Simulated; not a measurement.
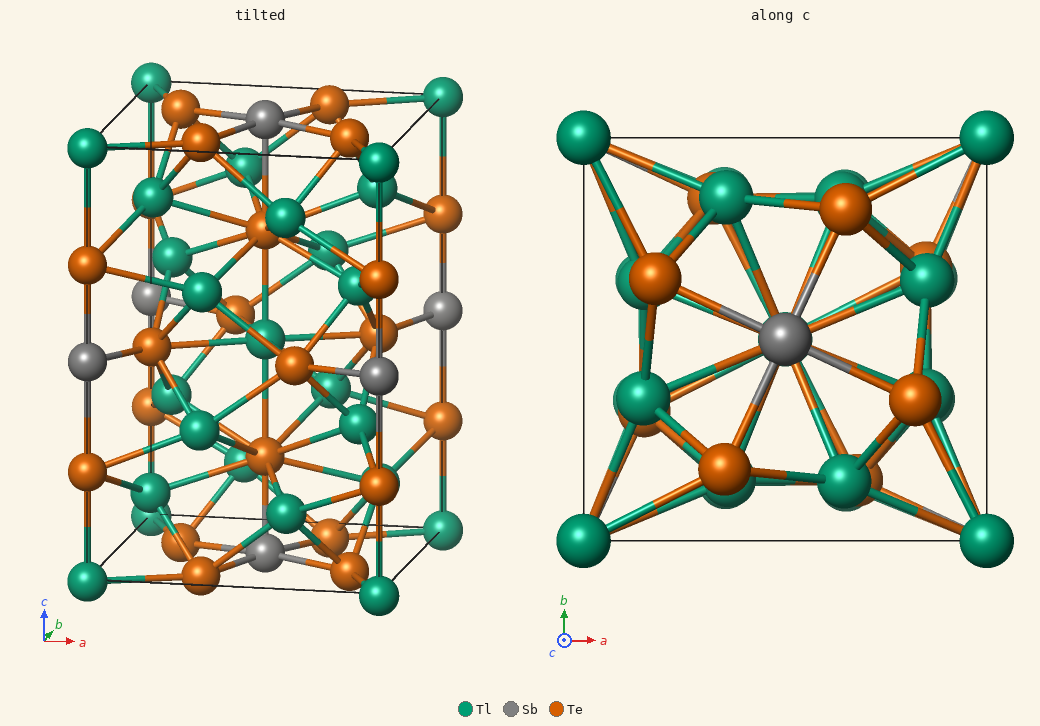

This ball-and-stick model is shown slightly off an axis and along the c axis. The parallelepiped is the conventional unit cell.

Tl9SbTe6, space group I4 (No. 79), a = 8.847 Å, b = 8.847 Å, c = 13.174 Å, α = 90.00°, β = 90.00°, γ = 90.00°. Provenance: a structure listed in the Materials Project. Earlier steps of the study may have refined or changed the cell and positions. A calculation with the program used it as input.

This one geometry was computed with an electronic-structure code (DFT, plane waves, PAW) at five levels of theory: PBE, PBE with spin-orbit coupling, r2SCAN, PBE0 and HSE06.

How does the band gap change with the level of theory?

PBE with spin-orbit coupling: a gap of 0.26 eV, indirect; PBE: a gap of 0.50 eV, indirect; r2SCAN: a gap of 0.69 eV, indirect; HSE06: a gap of 0.74 eV, indirect; PBE0: a gap of 1.19 eV, indirect.

Collect the results in a table.

| level | cutoff (eV) | k-mesh of the run's cell | gap (eV) | pressure (GPa) |
| --- | --- | --- | --- | --- |
| PBE | 420 | 4×4×4 | 0.50 | 1.6 |
| PBE with spin-orbit coupling | 420 | 4×4×4 | 0.26 | 1.2 |
| r2SCAN | 500 | 4×4×4 | 0.69 | 1.0 |
| PBE0 | 420 | 2×2×2 | 1.19 | 0.7 |
| HSE06 | 420 | 2×2×2 | 0.74 | 0.7 |

Gaps are taken on the k-mesh, the band path or extra points of each run.

Time and hardware: 5 timed runs behind this (inputs of 16 atoms) took 22 s to 4.1 min of wall time each (median 41 s), on one NVIDIA H100 GPU, with 2 threads of AMD EPYC 7R13 (Zen 3). Among them: PBE band structure, 22 s; r2SCAN single point, 41 s; PBE0 single point, 2.5 min; HSE06 single point, 4.1 min. The times give a sense of scale, and aren't a controlled comparison. The hosts were shared, and the program was a development build.
